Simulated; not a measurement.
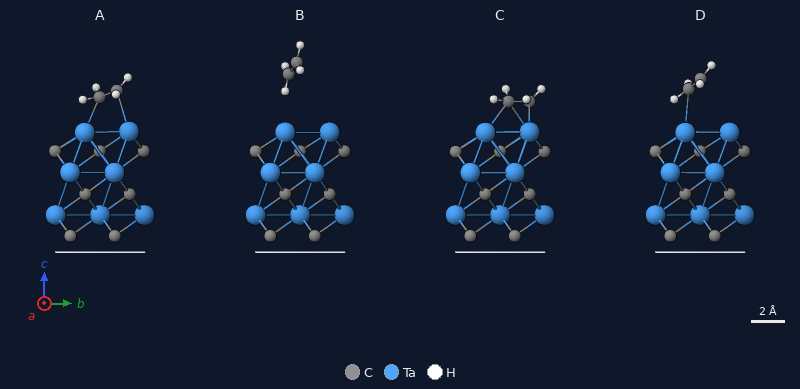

4 geometries from one constrained relaxation of a slab of composition Ta6H2C7 (cut from the Fm-3m phase), in shuffled order. A ball-and-stick model of the cell of the calculation, outlined in the plane, without the vacuum (origin shifted), seen along the a axis.

Case: 1 C2H4 a cell, tilted, over a top Ta site. The slab is the (1 1 1) face of TaC with C2H4 on it. 12 atoms are held fixed.

Method: DFT PBE+D3(BJ), scalar-relativistic, plane waves, PAW. (plane-wave cutoff 420 eV; k-point mesh 4 × 4 × 1; occupations gaussian; smearing width 0.1 eV; no spin polarisation; dipole correction; atoms relaxed in a fixed cell; force threshold 0.04 eV/Å; at most 100 steps)

### Order the frames from highest to lowest energy.

B, D, A, C. They are steps 0, 8, 15, 25, at +2.357 eV per cell of the calculation, +2.063 eV per cell of the calculation, +1.473 eV per cell of the calculation relative to the last. The atom that moves furthest is an H atom (3.84 Å at 46° to the normal (−c side)). Largest moves by element: H 3.84 Å, C 3.26 Å, Ta 0.11 Å. The cell doesn't change. Among the contacts that change: C–Ta 5.332 → 2.329 Å, C–Ta 4.785 → 2.473 Å, C–Ta 4.603 → 2.330 Å, C–Ta 3.585 → 2.473 Å. New near contacts form: C–Ta (3.59 → 2.47 Å), C–Ta (4.60 → 2.33 Å), C–Ta (4.78 → 2.47 Å), C–Ta (5.33 → 2.33 Å). Among the angles between lasting bonds that change: H–C–H 119.5° → 104.7°, C–C–H 120.2° → 110.9°, Ta–C–Ta 93.8° → 89.5°. After 25 geometry steps the energy has fallen by 2.357 eV per cell of the calculation. Largest force component left free by the constraints: 0.66 eV/Å at the start, 0.0041 eV/Å at the end.

Limits of the set-up: the periodic images lie only 6.3 Å apart, so the values are limited by the cell's size.

Timing: the PBE+D3(BJ) relaxation behind this (30 atoms in its input) took 24 min of wall time on 4 threads of Arm Neoverse V1, with a peak memory of 3 GiB. The command was `dft run input.yaml --threads 4 --pin off --max-ram 10240MiB --backend cpu --events-out ev --progress --plain --runs-dir out`. The host was shared, and the program was a development build.
